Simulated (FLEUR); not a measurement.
# Energy of TaAl3 along an even scaling of the cell

System: TaAl3 (I4/mmm, 4 atoms in the cell).
Method: Kohn-Sham DFT of a periodic cell, PBE, all-electron, no spin polarisation (FLEUR MaX-R8.1 (later development tree)).

The 7 runs differ only in the geometry, by an even scaling of the cell at fixed fractional positions. The structure derives from an entry of the Crystallography Open Database.

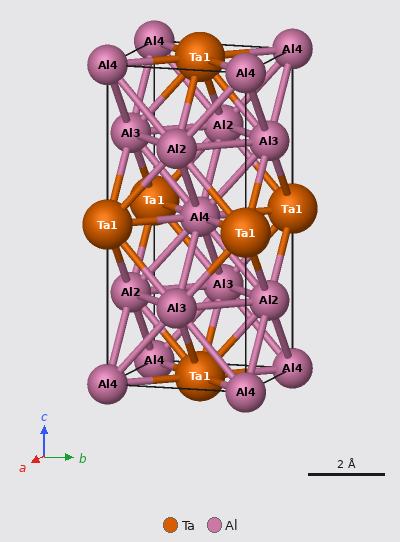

Figure 1. The structure of run 4 (ball-and-stick view of the cell 2 times as large as that of the calculation, set on its symmetry axes, seen slightly off an axis; atoms are numbered from 1 in the order of the input).

## Input of run 4
```
<?xml version="1.0" encoding="UTF-8" standalone="no"?>
<fleurInput fleurInputVersion="0.39">
   <comment>
      TaAl3                                                                                               
   </comment>
   <calculationSetup>
      <cutoffs Kmax="5.1" Gmax="15.8" GmaxXC="15.8" numbands="0"/>
      <scfLoop itmax="60" minDistance="0.00001" maxIterBroyd="15" imix="Anderson" alpha="0.05" precondParam="0.0" spinf="2.0" sdNocoIR="T"/>
      <coreElectrons ctail="T" frcor="F" kcrel="0" coretail_lmax="0"/>
      <xcFunctional name="pbe" relativisticCorrections="F"/>
      <magnetism jspins="1"/>
      <soc l_soc="F" theta="0.0" phi="0.0" spav="F"/>
      <expertModes spex="0" secvar="F"/>
      <geometryOptimization l_f="T" forcealpha="1.0" forcemix="BFGS" epsdisp="0.0005" epsforce="0.0002"/>
      <ldaU l_linMix="F" mixParam="0.05" spinf="1.0"/>
   </calculationSetup>
   <cell>
      <bzIntegration valenceElectrons="60.0" mode="hist" fermiSmearingEnergy="0.00183747">
         <kPointListSelection listName="default-1"/>
         <!-- k-points included here -->
         <xi:include xmlns:xi="http://www.w3.org/2001/XInclude" href="kpts.xml"> </xi:include>
      </bzIntegration>
      <!-- symmetry operations included here -->
      <xi:include xmlns:xi="http://www.w3.org/2001/XInclude" href="sym.xml"> </xi:include>
      <bulkLattice scale="1.0">
         <bravaisMatrix>
            <row-1>   -3.6294079949067601     3.6294079949067601     8.0693195246544605</row-1>
            <row-2>    3.6294079949067601    -3.6294079949067601     8.0693195246544605</row-2>
            <row-3>    3.6294079949067601     3.6294079949067601    -8.0693195246544605</row-3>
         </bravaisMatrix>
      </bulkLattice>
   </cell>
   <atomSpecies>
      <species name="Tantalum (Ta)" element="Ta" atomicNumber="73">
         <mtSphere radius="2.66" gridPoints="879" logIncrement="0.015"/>
         <atomicCutoffs lmax="11" lnonsphr="8"/>
         <electronConfig flipSpins="F">
            <coreConfig>(1s1/2) (2s1/2) (2p1/2) (2p3/2) (3s1/2) (3p1/2) (3p3/2) (4s1/2) (3d3/2) (3d5/2) (4p1/2) (4p3/2) (4d3/2) (4d5/2)</coreConfig>
            <valenceConfig>(5s1/2) (5p1/2) (5p3/2) (6s1/2) (4f5/2) (4f7/2) (5d3/2) (5d5/2)</valenceConfig>
            <stateOccupation state="(5d3/2)" spinUp="0.600000" spinDown="0.600000"/>
            <stateOccupation state="(5d5/2)" spinUp="0.900000" spinDown="0.900000"/>
         </electronConfig>
         <energyParameters s="6" p="6" d="5" f="4"/>
         <lo type="SCLO" l="0" n="5" eDeriv="0"/>
         <lo type="SCLO" l="1" n="5" eDeriv="0"/>
         <lo type="SCLO" l="2" n="5" eDeriv="2"/>
         <lo type="SCLO" l="3" n="4" eDeriv="2"/>
      </species>
      <species name="Aluminum (Al)" element="Al" atomicNumber="13">
         <mtSphere radius="1.92" gridPoints="655" logIncrement="0.017"/>
         <atomicCutoffs lmax="8" lnonsphr="6"/>
         <electronConfig flipSpins="F">
            <coreConfig>(1s1/2)</coreConfig>
            <valenceConfig>(2s1/2) (2p1/2) (2p3/2) (3s1/2) (3p1/2) (3p3/2)</valenceConfig>
            <stateOccupation state="(3p1/2)" spinUp="0.166667" spinDown="0.166667"/>
            <stateOccupation state="(3p3/2)" spinUp="0.333333" spinDown="0.333333"/>
         </electronConfig>
         <energyParameters s="3" p="3" d="3" f="4"/>
         <lo type="SCLO" l="0" n="2" eDeriv="0"/>
         <lo type="SCLO" l="1" n="2" eDeriv="0"/>
         <lo type="SCLO" l="2" n="3" eDeriv="2"/>
         <lo type="SCLO" l="3" n="4" eDeriv="2"/>
      </species>
   </atomSpecies>
   <atomGroups>
      <atomGroup species="Tantalum (Ta)">
         <relPos label="                   1">1.000/2.000 1.000/2.000 .0000000000</relPos>
         <force calculate="T" relaxXYZ="TTT"/>
      </atomGroup>
      <atomGroup species="Aluminum (Al)">
         <relPos label="                   2">1.000/4.000 -1.000/4.000 1.000/2.000</relPos>
         <relPos label="                   3">-1.000/4.000 1.000/4.000 1.000/2.000</relPos>
         <force calculate="T" relaxXYZ="TTT"/>
      </atomGroup>
      <atomGroup species="Aluminum (Al)">
         <relPos label="                   4">.0000000000 .0000000000 .0000000000</relPos>
         <force calculate="T" relaxXYZ="TTT"/>
      </atomGroup>
   </atomGroups>
   <output dos="F" band="F" slice="F">
      <checks vchk="F" cdinf="F"/>
      <bandDOS minEnergy="-.5*Htr" maxEnergy="0.5*Htr" sigma="0.015" storeEVData="T"/>
      <vacuumDOS vacdos="F" integ="F" star="F" nstars="0" locx1="0.0" locy1="0.0" locx2="0.0" locy2="0.0" nstm="0" tworkf="0.0"/>
      <unfoldingBand unfoldBand="F" supercellX="1" supercellY="1" supercellZ="1"/>
      <plotting iplot="0" polar="F">
         <plot TwoD="T" vec1="  1.0  0.0  0.0" vec2="  0.0  1.0  0.0" vec3="  0.0  0.0  1.0" zero="  0.0  0.0  0.0" file="plot"/>
      </plotting>
      <chargeDensitySlicing numkpt="0" minEigenval="0.0" maxEigenval="0.0" nnne="0" pallst="F"/>
      <specialOutput eonly="F"/>
      <moessbauerParams electricFieldGradient="T" isomerShift="T" coreHyperfine="T" valenceHyperfine="T"/>
      <magneticCircularDichroism mcd="F" energyLo="-10.0" energyUp="0.0"/>
   </output>
  <!-- We include the file relax.xml here to enable relaxations (see documentation) -->
  <xi:include xmlns:xi="http://www.w3.org/2001/XInclude" href="relax.xml"> <xi:fallback/> </xi:include>
</fleurInput>
```

Command:
```bash
inpgen -f crystal.txt -profile fastHighL; fleur_MPI
```

Run 2 has the same physical settings and fractional positions; its lattice vectors (Å) are:
```
  -1.894643    1.894643    4.212389
   1.894643   -1.894643    4.212389
   1.894643    1.894643   -4.212389
```

## Results, with one run withheld

```csv
run,volume per atom (Å³),"free energy per atom, from the lowest run given (meV)"
1,14.806,36.68
2,15.121,?
3,15.436,6.35
4,15.751,0.47
5,16.066,0.00
6,16.381,4.43
7,16.696,13.29
```

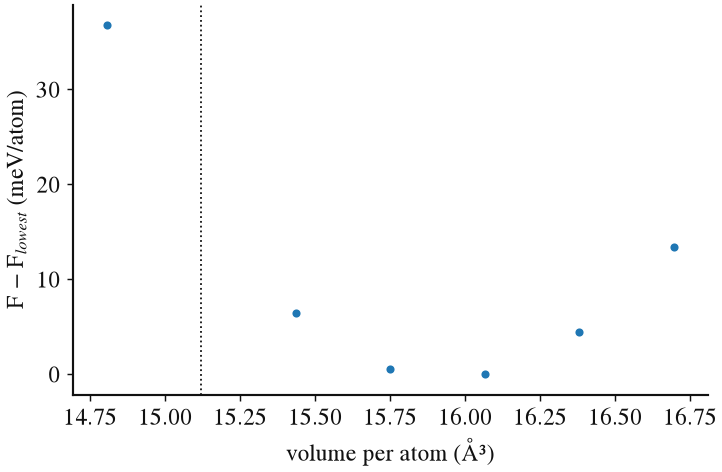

Figure 2. Free energy per atom of the runs given; the dotted line marks run 2.

Estimate the energy of run 2 from the others.

A cubic polynomial in V^(−2/3) (the Birch–Murnaghan form), fitted to the 6 runs given, misses them by under 0.01 meV per atom. With x = V^(−2/3) − 0.15858 Å⁻², it reads F = −0.16343 + 787.53 x + 5.8876e+05 x² + 69106 x³ (meV per atom). At run 2 it gives 18.21 meV per atom, and the run itself gives 18.21. The fit has its minimum at 15.936 Å³ per atom, where V d²F/dV² gives 131 GPa. Cell shape and fractional positions are held, so this is the stiffness under even scaling; the relaxed bulk modulus wasn't computed.

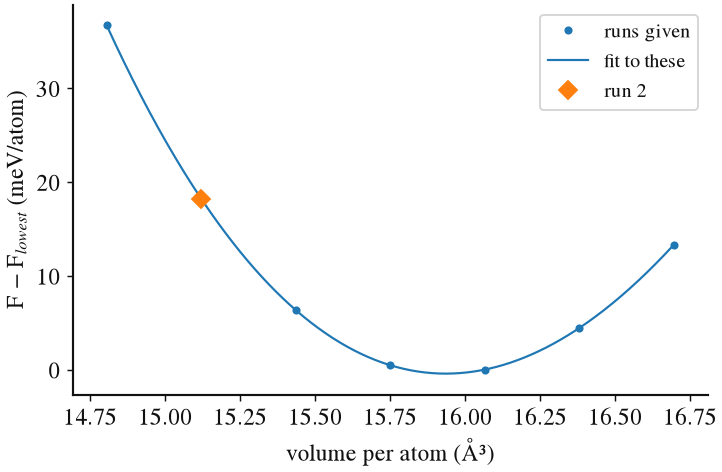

Figure 3. The fit and the withheld run.

## Output (run 2)
```
Welcome to FLEUR        (www.flapw.de)
      MaX-Release 8.1          (www.max-centre.eu)

 ========== k-point set info ==========
 Selected k-point list: default-1
 k-point list type: mesh
 10 x 10 x 10
 Number of k points: 102

 ------------Calculation Setup---------------------------
 Number of MPI-tasks      :            1
 Number of PE/node        :            1
 Number of OMP-threads    :            1
 Most efficient MPI parallelization for:
           1           2           3           6          17          34          51         102
 Additional eigenvalue parallelization possible
 Number of basis functions:         1040
 Approximate size of matrices (H+S) per k-point:         0.016 GB
 --------------------------------------------------------

 Iteration:     1   Distance:       7.52378467 me/bohr^3

 Iteration:     2   Distance:       6.92740455 me/bohr^3

 Iteration:     3   Distance:       3.62504644 me/bohr^3

 Iteration:     4   Distance:       0.83273253 me/bohr^3

 Iteration:     5   Distance:       0.68923921 me/bohr^3

 Iteration:     6   Distance:       0.34158785 me/bohr^3

 Iteration:     7   Distance:       0.08198147 me/bohr^3

 Iteration:     8   Distance:       0.07086894 me/bohr^3

 Iteration:     9   Distance:       0.01610140 me/bohr^3

 Iteration:    10   Distance:       0.00378867 me/bohr^3

 Iteration:    11   Distance:       0.00281663 me/bohr^3

 Iteration:    12   Distance:       0.00155152 me/bohr^3

 Iteration:    13   Distance:       0.00017603 me/bohr^3

 Iteration:    14   Distance:       0.00010078 me/bohr^3

 Iteration:    15   Distance:       0.00000531 me/bohr^3

 ********************************************************************
 Run finished successfully
 Stop message:
   all done
 ********************************************************************
```

Notes: Spin–orbit coupling is left out, which matters for Ta.

Wall-clock times with 4 atoms in the input: PBE equation of state (6 runs), 11 to 14 min each; PBE single point, 18 min. They ran on one thread of Arm Neoverse V1. Each time covers all that its run computed. The hosts were shared with other jobs, which can slow a run.
